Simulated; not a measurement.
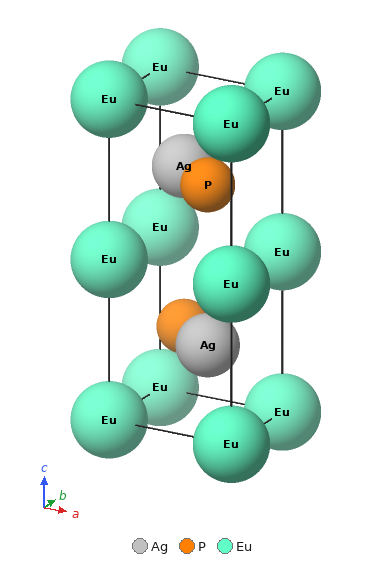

A spheres-only picture of a crystal structure, seen slightly off an axis. Lines trace the edges of the conventional unit cell.

The box has a = 4.34 Å, b = 4.34 Å, c = 7.96 Å, α = 90.00°, β = 90.00°, γ = 120.00°.

### What composition does the cell have?

EuAgP. The cell holds 2 Eu, 2 Ag, 2 P, counting shared atoms by their share.

### Determine the space group.

P6_3/mmc (No. 194), with Ag on 2d, P on 2c and Eu on 2a.

### What structure family is shown?

ZrBeSi type.

The structure comes from a structure as deposited in the Crystallography Open Database, scaled to 96.5 % of the listed volume. The atoms were relaxed in a fixed cell with the program, DFT, PAW plane waves, PBE.

Time and hardware: the run behind this (6 atoms in its input) needed 68 s on 2 threads of Intel Xeon Platinum 8259CL (Skylake/Cascade Lake), with a peak memory of 0.64 GiB. The host was shared, and the program was a development build.
